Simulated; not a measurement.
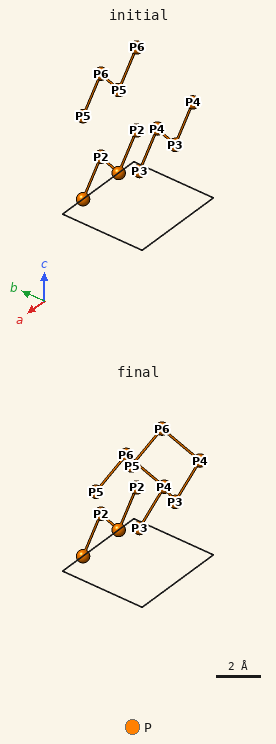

The structure of a slab of composition P (cut from the Cmce phase) before (top) and after (bottom) a constrained relaxation, at one scale.

The picture is a ball-and-stick view of the 2 × 1 repeat of the cell, outlined in the plane, without the vacuum, seen from a free direction.

Case: clean slab, lower half held. The slab is the (0 0 1) face of P. 3 atoms are held fixed.

Theory: DFT PBEsol, scalar-relativistic, plane waves, PAW.

The input:
```yaml
crystal:
  lattice:
    - [3.3174136595, 0.0, 0.0]
    - [-1.6587068297, 5.1453554183, 0.0]
    - [0.0, 0.0, 22.684030163]
  atoms:
    - { symbol: P, position: [0.8947174794, 0.7894349588, 0.3747129562] }
    - { symbol: P, position: [0.3947174794, 0.7894349588, 0.4402593471] }
    - { symbol: P, position: [0.6052825206, 0.2105650412, 0.4672268045] }
    - { symbol: P, position: [0.1052825206, 0.2105650412, 0.5327731955] }
    - { symbol: P, position: [0.8947174794, 0.7894349588, 0.5597406529] }
    - { symbol: P, position: [0.3947174794, 0.7894349588, 0.6252870438] }
basis:
  ecutwfc: 420
kpoints:
  mp_grid: { grid: [9, 6, 1] }
hamiltonian:
  xc: pbesol
scf:
  occupations: { method: gaussian, width: 0.1 }
output:
  forces: true
  eigenvalues: true
  write_density: true
  write_potential: true
  elf: true
  volumetric_format: npy
relax:
  adjacent_minimum: "off"
  f_tol: 0.03
  max_steps: 70
  constraints: [{ sites: [0, 1, 2] }]
efield:
  axis: 3
  dipole_correction: true
  ramp_width: 0.04
```

Command:
```bash
dft run input.yaml --threads 1 --pin off --max-ram 2560MiB --backend cpu --events-out ev --progress --plain --runs-dir out
```

What changed between the two?

Answer. The atom that moves furthest is P6 (1.63 Å at 56° to the normal (−c side)). The cell stays as it was. Among the contacts that change: P4–P6 3.644 → 2.317 Å, P3–P5 3.644 → 2.651 Å, P2–P5 3.178 → 2.630 Å, P4–P5 2.252 → 2.479 Å. Among the angles between lasting bonds that change: P2–P3–P4 100.4° → 91.3°, P4–P5–P6 100.4° → 104.5°, P3–P4–P5 100.4° → 96.4°. Over 14 accepted moves (15 points after the start) the energy falls by 0.312 eV per cell of the calculation. The largest force component left free by the constraints goes from 1.1 to 0.022 eV/Å. The line search rejected the trial step at point 11 of the run, counted from 0.

Timing: a run of the PBEsol relaxation behind this (6 atoms in its input) took 13 min (wall time) on one thread of Arm Neoverse N1, with a peak memory of 0.64 GiB. The host was shared, so the time is rough. The program was a development build.
